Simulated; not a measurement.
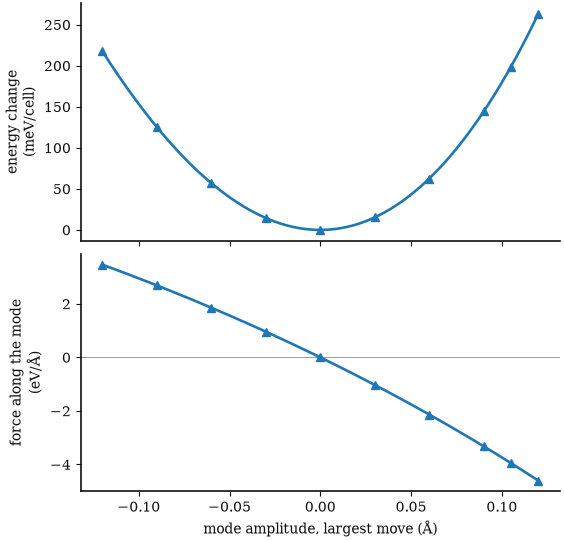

Calculation: a normal mode of the cell frozen into a crystal at growing amplitude, by plane-wave density functional theory with PAW datasets, free energies less that of the undisturbed cell; scalar-relativistic. Level: r2SCAN, no spin polarisation.

- wave cutoff: 500 eV
- k mesh: 6×6×4
- occupations: Gaussian
- smearing width: 0.05 eV
- k shift: (0, 0, 0) (mesh steps)
- start: relaxed

Starting cell:
```yaml
crystal:
  lattice:
    - [3.83777, 0.00000, -0.03034]
    - [0.00000, 3.85791, 0.00000]
    - [-1.86878, 0.00000, 6.53215]
  atoms:
    - { symbol: Ta, position: [0.64567, 0.00000, 0.79142] }
    - { symbol: Ta, position: [0.35433, 0.00000, 0.20858] }
    - { symbol: O, position: [0.64929, 0.50000, 0.79890] }
    - { symbol: O, position: [0.35071, 0.50000, 0.20110] }
    - { symbol: O, position: [0.18506, 0.00000, 0.87023] }
    - { symbol: O, position: [0.81494, 0.00000, 0.12977] }
    - { symbol: O, position: [0.50000, 0.00000, 0.50000] }
```

Displacement pattern for amplitude 1 (x, y, z for each atom, in the order of the cell):
```json
{"atom": "Ta1", "x": "0.00", "y": "0.00", "z": "-0.07"}
{"atom": "Ta2", "x": "0.00", "y": "0.00", "z": "0.07"}
{"atom": "O3", "x": "0.00", "y": "0.00", "z": "0.28"}
{"atom": "O4", "x": "0.00", "y": "0.00", "z": "-0.28"}
{"atom": "O5", "x": "0.01", "y": "0.00", "z": "1.00"}
{"atom": "O6", "x": "-0.01", "y": "0.00", "z": "-1.00"}
{"atom": "O7", "x": "0.00", "y": "0.00", "z": "0.00"}
```

**Figure.** Energy change and force along the mode against mode amplitude for Ta₂O₅, space group Cmmm (No. 65).

The energy rises on both sides of the starting structure, which is therefore a minimum along this path. The energy change is 217.5 meV/cell at mode amplitude −0.120 Å and 262.9 meV/cell at 0.120 Å; the lowest computed point is at mode amplitude 0.000 Å (0.0 meV/cell). The force along the mode falls from 3.46 eV/Å at mode amplitude −0.120 Å to −4.60 eV/Å at 0.120 Å, and changes sign near 0.000 Å. The harmonic force constant k (E = k x²/2 near the start) is 33.1 eV/Å². The phonon wavenumber is 498 cm⁻¹.

Run times: 10 of the runs behind this (r2SCAN single point; inputs of 7 atoms) needed 6.5 to 9.2 s of wall time each (median 7.1 s), on 2 threads of Intel Xeon 6975P-C (Granite Rapids). Launch command: `dft run input.yaml --threads 2 --pin off --max-ram 5120MiB --backend cpu --events-out ev --progress --plain --runs-dir out`. The hosts were shared, and the program was a development build.
